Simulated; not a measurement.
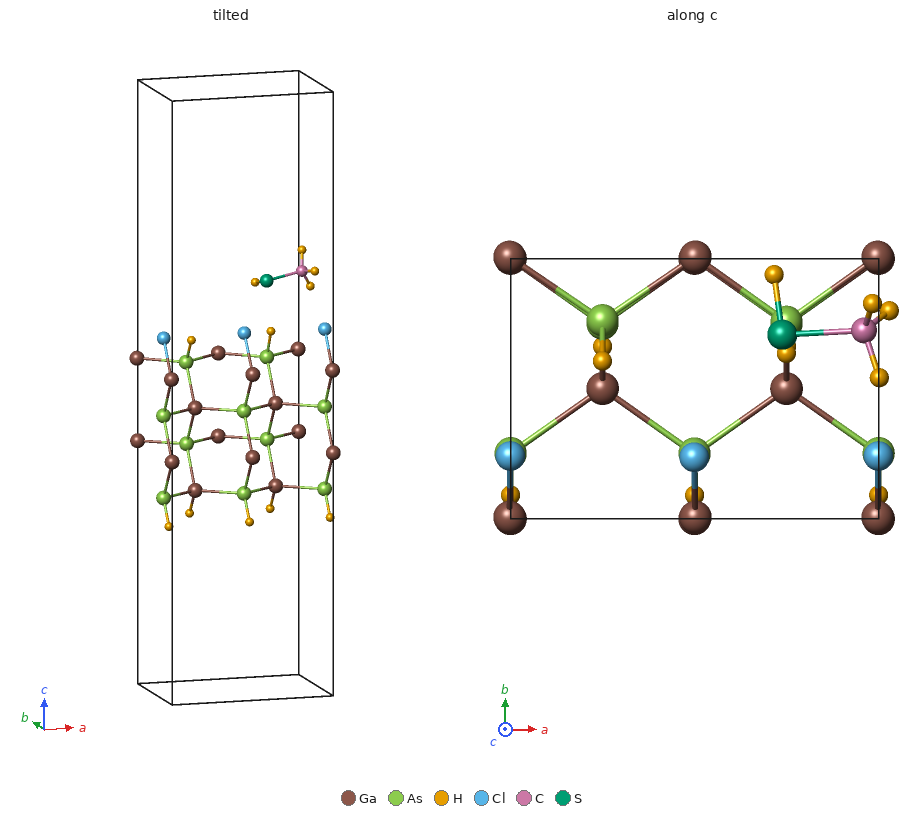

This ball-and-stick model is shown slightly off an axis and along the c axis. The parallelepiped is the simulation cell. Finite groups of bonded atoms are drawn whole.

Chemical formula Ga8As8H10CSCl2. With Z = 1, the cell contains 8 Ga, 8 As, 10 H, 1 C, 1 S, 2 Cl. Around each Cl lies one Ga. Each C atom is coordinated by three H and one S in a distorted tetrahedral arrangement. About every S there is one C and one H in a bent arrangement.

Provenance: a structure based on an entry of the Crystallography Open Database, from which, or from its relaxed cell, a slab was cut and an adsorbate added. The atoms were relaxed in a fixed cell with DFT PBE+D3(BJ), scalar-relativistic, plane waves, PAW, but for eight held in place.

Cost: the PBE+D3(BJ) relaxation behind this (30 atoms in its input) took 48 min of wall time on 4 threads of Intel Xeon at 2.5 GHz (Skylake/Cascade Lake), with a peak memory of 3.4 GiB. The host was shared with other jobs. The program was a development build.
